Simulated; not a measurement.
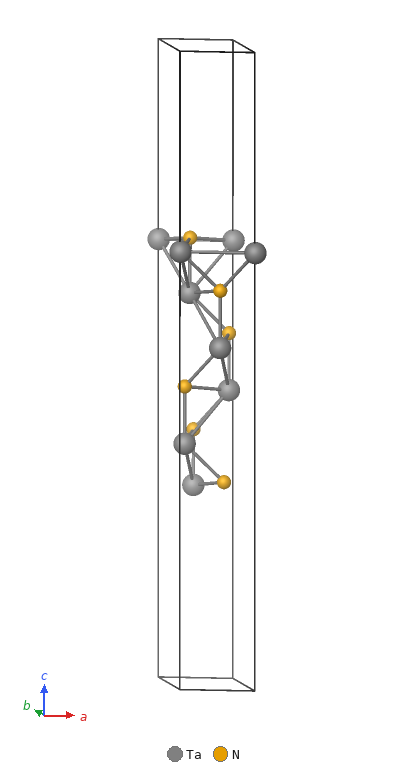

Structure drawing (ball-and-stick), viewed slightly off an axis. One simulation cell is framed, with atoms on its boundary repeated.

The formula is TaN. Counting shared atoms by their share gives 6 Ta, 6 N, or 12 atoms. Coordination numbers (contacts within bonding distance): Ta 9 to 14 (mean 12.5) and N 4 to 6 (mean 5.5). The contacts within bonding distance build TaN layers parallel to (001).

The cell started as a structure based on an entry of the Crystallography Open Database, from which, or from its relaxed cell, a slab was cut. The atoms were relaxed in a fixed cell with DFT PBEsol, scalar-relativistic, plane waves, PAW.

The PBEsol relaxation behind this (12 atoms in its input) took 14 min of wall time on one thread of Intel Xeon at 2.7 GHz, with a peak memory of 1 GiB. The host was shared, and the program was a development build.
